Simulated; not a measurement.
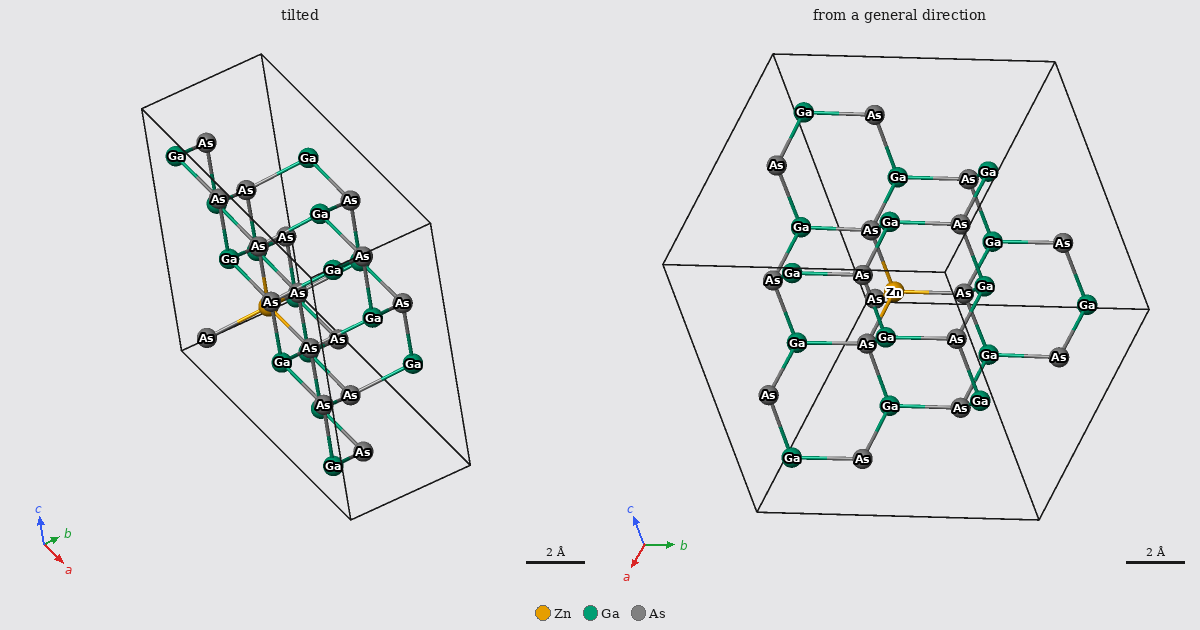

The image is a ball-and-stick drawing of a crystal, viewed slightly off an axis and from a general direction. One supercell is framed, with atoms on its boundary repeated. The host is GaAs, in a cell of 32 sites, and the cell carries a charge of -1.

Q: Where does the cell differ from the host, and how?

A: Zinc on a gallium site (a substitutional impurity). It is bonded to four As in a tetrahedral arrangement at about 2.4 Å.

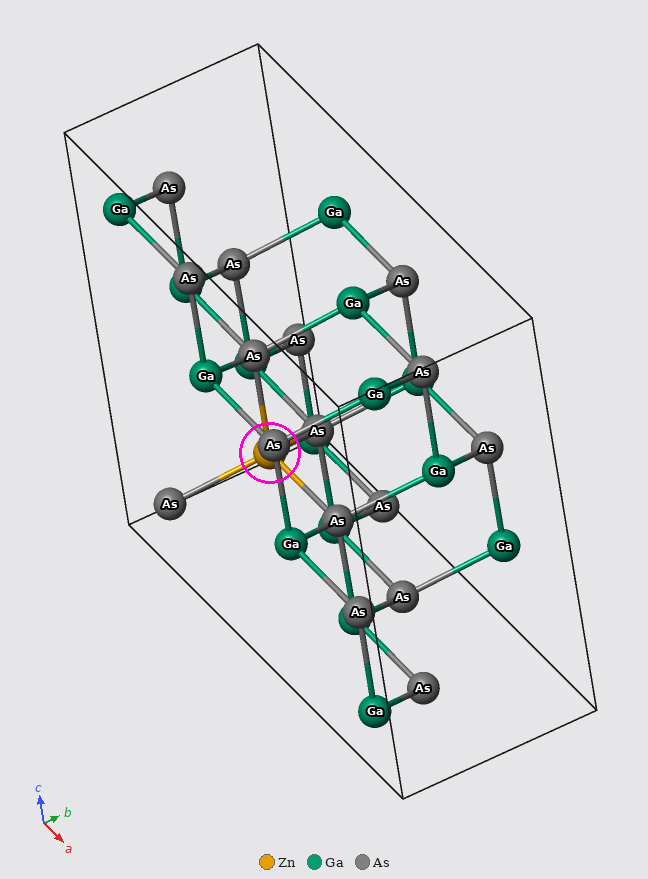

The same cell with a ring at the defect's site.

The atoms were relaxed in the host's cell with DFT PBEsol, scalar-relativistic, plane waves, PAW.

Run time: the PBEsol relaxation behind this (32 atoms in its input) took 7.7 min of wall time on 4 threads of Intel Xeon at 2.7 GHz, with a peak memory of 4.8 GiB. The machine was shared, so the time is rough. The program was a development build.
